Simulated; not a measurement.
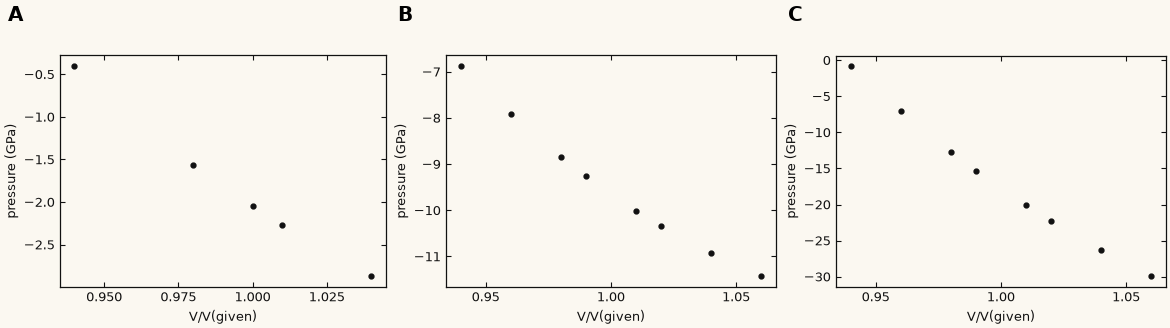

Each panel shows the pressure against V/V(given) for one of these solids: InP, Fm-3m (No. 225), 23.3 Å³/atom; SrCd, Pm-3m (No. 221), 32.1 Å³/atom; W, Fm-3m (No. 225), 16.7 Å³/atom.

Computed with an electronic-structure code: periodic Kohn-Sham DFT of a crystal at fixed atoms, scaled to the stated factor times the given cell; pressure positive in compression. Level: LDA.

Match the panels to the solids.

A is SrCd (pressure from −2.873 GPa to −0.402 GPa); B is InP (pressure from −11.431 GPa to −6.875 GPa); C is W (pressure from −30.0 GPa to −0.8 GPa).

For InP, limits of the calculation: the volumes run don't bracket the minimum of the energy, so any equilibrium value is extrapolated.

For SrCd, limits of the calculation: PAW files made with PBE; the volumes run don't bracket the minimum of the energy, so any equilibrium value is extrapolated.

For W, limits of the calculation: PAW files made with PBE; no spin-orbit coupling on heavy atoms; the volumes run don't bracket the minimum of the energy, so any equilibrium value is extrapolated.

Cost: 21 timed runs behind this took 1.9 to 23 s of wall time each (median 4.1 s), on one thread of Arm Neoverse N1 or Intel Xeon Platinum 8488C (Sapphire Rapids). The hosts were shared, so the times are rough. The program was a development build.
